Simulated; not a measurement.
C: several calculations on one system

## 1. Vibrations

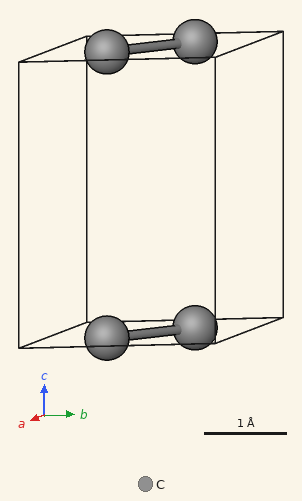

Normal modes of a crystal of C, space group P6/mmm (No. 191), at the zone centre. Style: ball-and-stick. Shown: the cell of the calculation, slightly off an axis.

These are results of DFT PBE+D3(BJ), scalar-relativistic, plane waves, PAW, not measurements.

Input file:
```yaml
crystal:
  lattice:
    - [2.4647511537, 0.0, 0.0]
    - [-1.2323755769, 2.1345371131, 0.0]
    - [0.0, 0.0, 3.5665180227]
  atoms:
    - { symbol: C, position: [0.3333333333, 0.6666666667, 0.0] }
    - { symbol: C, position: [0.6666666667, 0.3333333333, 0.0] }
basis:
  ecutwfc: 420
kpoints:
  mp_grid: { grid: [18, 18, 12] }
hamiltonian:
  xc: pbe
  dispersion: d3bj
scf:
  occupations: { method: fermi_dirac, width: 0.15 }
output:
  eigenvalues: true
phonons:
  method: dfpt
  eigenvectors: true
```

Command:
```bash
dft run input.yaml --threads 1 --pin off --max-ram 3072MiB --backend cpu --events-out ev --progress --plain --runs-dir out
```

The frequencies depend somewhat on the k-mesh and the smearing.

Question: Give the spectrum at this point.

Answer: The calculation's cell holds 2 atoms, so there are 3 optical modes, in 2 levels. The optical modes span B₁g + E₂g. No level is unstable.

```
level  symmetry  frequency (cm⁻¹)      activity
    1       B₁g               872        silent
    2       E₂g              1562  Raman-active
```

The displacement patterns (one member of each degenerate set):

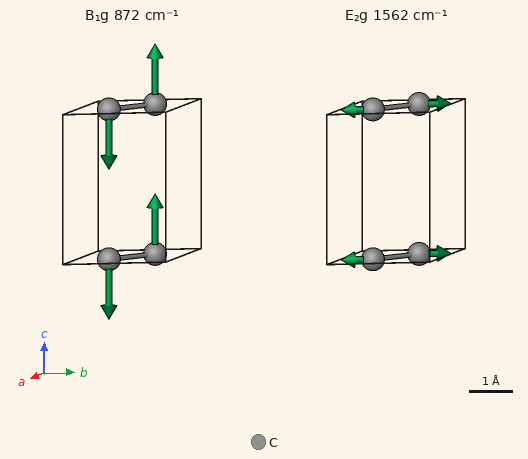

## 2. One mode

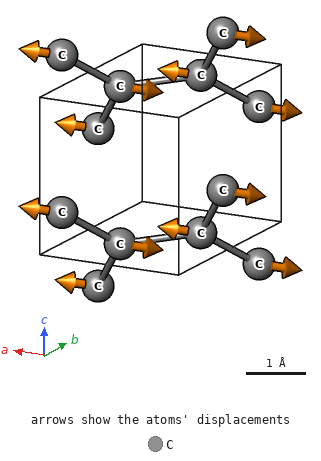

One vibrational mode of a crystal of C relaxed at 8 GPa at the zone centre. Displacements are drawn as orange arrows; their common scale and sign are arbitrary. The picture is a ball-and-stick view of the cell of the calculation, seen from a free direction.

These are results of an electronic-structure code, DFT PBE+D3(BJ), scalar-relativistic, plane waves, PAW, not measurements. (plane-wave cutoff 420 eV; k-point mesh 18 × 18 × 12; occupations fermi dirac; smearing width 0.15 eV; target pressure 8 GPa; no spin polarisation)

The frequencies depend somewhat on the k-mesh and the smearing.

### Give the symmetry, activity and frequency of this mode.

This is the E₂g mode (doubly degenerate; one member of the set is drawn) at 1582 cm⁻¹, the highest optical level, Raman-active by symmetry. All motion is along a; atoms of one kind move against one another, with no net shift of their sublattice; it stretches short C–C bonds (1.41 Å).

## 3. Softest mode

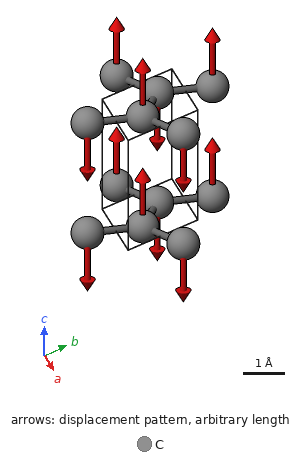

The lowest optical mode of solid C relaxed at 15 GPa, space group P6/mmm (No. 191), at the zone centre. The red arrows give the relative displacements of the atoms. A ball-and-stick model of the cell of the calculation, seen from a free direction.

Method: DFT PBE+D3(BJ), scalar-relativistic, plane waves, PAW.

Input file:
```yaml
crystal:
  lattice:
    - [2.4390978704, 0.0, 0.0]
    - [-1.2195489352, 2.112320718, 0.0]
    - [0.0, 0.0, 2.9954701805]
  atoms:
    - { symbol: C, position: [0.3333333333, 0.6666666667, 0.0] }
    - { symbol: C, position: [0.6666666667, 0.3333333333, 0.0] }
basis:
  ecutwfc: 420
kpoints:
  mp_grid: { grid: [18, 18, 12] }
hamiltonian:
  xc: pbe
  dispersion: d3bj
scf:
  occupations: { method: fermi_dirac, width: 0.15 }
output:
  eigenvalues: true
phonons:
  method: dfpt
  eigenvectors: true
```

Launched with:
```bash
dft run input.yaml --threads 1 --pin off --max-ram 3072MiB --backend cpu --events-out ev --progress --plain --runs-dir out
```

The frequencies depend somewhat on the k-mesh and the smearing.

Is the structure stable against all modes at this point?

Answer. Yes: this softest mode has a real frequency, and so have all others here. That speaks for this wave vector alone: the rest of the zone isn't judged here. This is the B₁g mode at 26.2 THz, the lowest optical level, silent by symmetry (neither infrared- nor Raman-active). All motion is along c; atoms of one kind move against one another, with no net shift of their sublattice; the C–C bond lengths don't change to first order, so for these it is a bending, tilting or sliding motion.

## 4. Softest mode

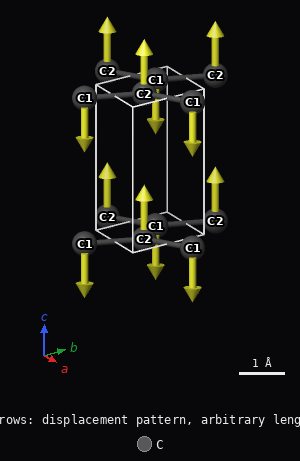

The lowest optical mode of crystalline C relaxed at 3 GPa, space group P6/mmm (No. 191), at the zone centre. The yellow arrows are the displacements of the atoms (eigenvector over the root of the mass), of arbitrary overall length and sign. Style: ball-and-stick. Shown: the cell of the calculation, slightly off an axis.

Level of theory: DFT PBE+D3(BJ), scalar-relativistic, plane waves, PAW.

The input:
```yaml
crystal:
  lattice:
    - [2.4585135071, 0.0, 0.0]
    - [-1.2292567536, 2.1291351527, 0.0]
    - [0.0, 0.0, 3.3401770879]
  atoms:
    - { symbol: C, position: [0.3333333333, 0.6666666667, 0.0] }
    - { symbol: C, position: [0.6666666667, 0.3333333333, 0.0] }
basis:
  ecutwfc: 420
kpoints:
  mp_grid: { grid: [18, 18, 12] }
hamiltonian:
  xc: pbe
  dispersion: d3bj
scf:
  occupations: { method: fermi_dirac, width: 0.15 }
output:
  eigenvalues: true
phonons:
  method: dfpt
  eigenvectors: true
```

Command:
```bash
dft run input.yaml --threads 1 --pin off --max-ram 3072MiB --backend cpu --events-out ev --progress --plain --runs-dir out
```

The frequencies depend somewhat on the k-mesh and the smearing.

Is the structure stable against all modes at this point?

Answer. Yes: this softest mode has a real frequency, and so have all others here. That speaks for this wave vector alone: the rest of the zone isn't judged here. This is the B₁g mode at 872 cm⁻¹, the lowest optical level, silent by symmetry (neither infrared- nor Raman-active). All motion is along c; atoms of one kind move against one another, with no net shift of their sublattice; the C–C bond lengths don't change to first order, so for these it is a bending, tilting or sliding motion.

Run times: 4 timed runs behind this (PBE+D3(BJ) phonon) took 10 s of wall time each, on one thread of Intel Xeon 6975P-C (Granite Rapids). The hosts were shared with other jobs. The program was a development build.
